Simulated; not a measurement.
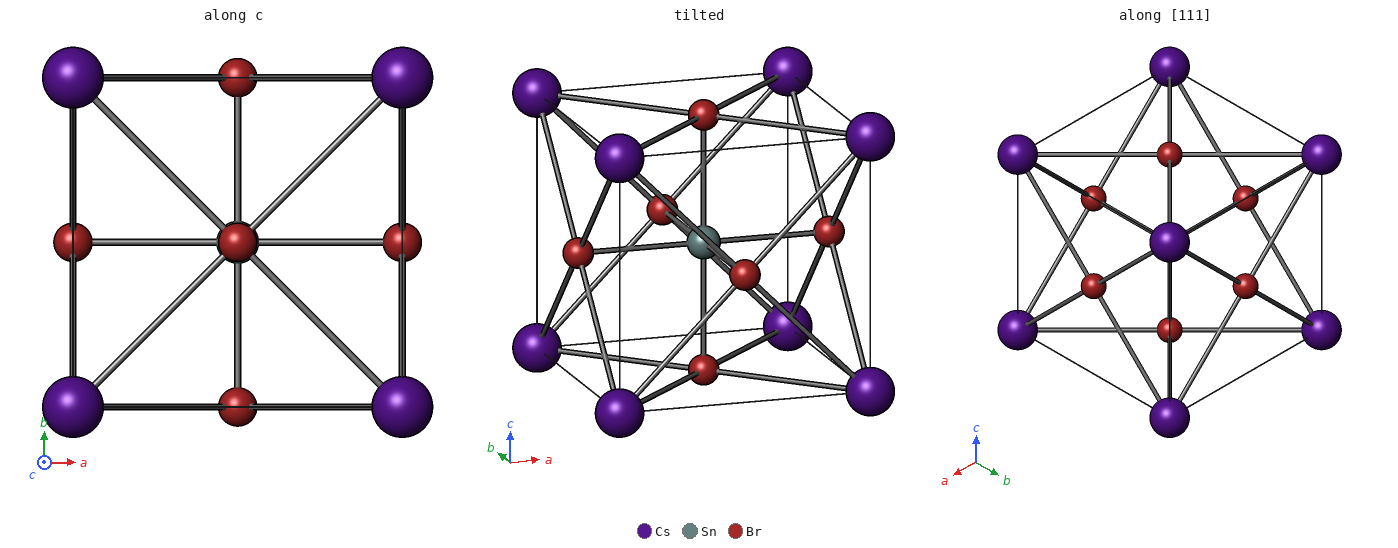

Ball-and-stick drawing of the structure, looking along the c axis, slightly off an axis and along [111]. The lines enclose the conventional unit cell; boundary atoms appear with their images.

The bonds drawn are Br–Cs up to 4.73 Å, Br–Sn up to 3.37 Å (cut-off distances).

> Read off the composition.

CsSnBr3. The cell holds 1 Cs, 1 Sn, 3 Br, counting shared atoms by their share.

> Lattice type?

Primitive cubic.

> What space-group symmetry does the structure have?

Pm-3m (No. 221), with Cs on 1a, Sn on 1b and Br on 3c.

> Which known structure type is this?

Cubic perovskite.

> How do the bonded atoms link up through the crystal?

The bonds build a three-dimensional framework.

The structure comes from a structure listed in the Materials Project. Earlier steps of the study may have refined or changed the cell and positions. It was set up as input for a calculation with the program.

The PBE single point behind this (5 atoms in its input) was stopped at its time limit after 18 s of wall time on one thread (processor not recorded). The program was a development build.
